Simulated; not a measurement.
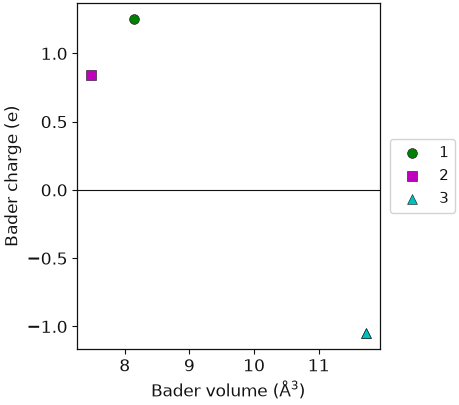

Bader charges of the atoms (positive: electrons lost), against the volumes of their basins.

Structure: NaNiO$_{2}$, space group C2/m (No. 12), 4 atoms in the cell.

Computed with an electronic-structure code: DFT PBEsol, scalar-relativistic, plane waves, PAW, spin-polarised, 16×16×8 k mesh, 420 eV cutoff.

Q: Which number is which element?

A: 1 is Ni; 2 is Na; 3 is O. The Bader charges are Ni +1.25 e, Na +0.85 e and O −1.05 e.

A run of the calculation behind this (4 atoms in its input, 2 SCF iterations) took 8.2 min of wall time on one thread of AMD EPYC (Zen 3), with a peak memory of 1.9 GiB. The host was shared, and the program was a development build.
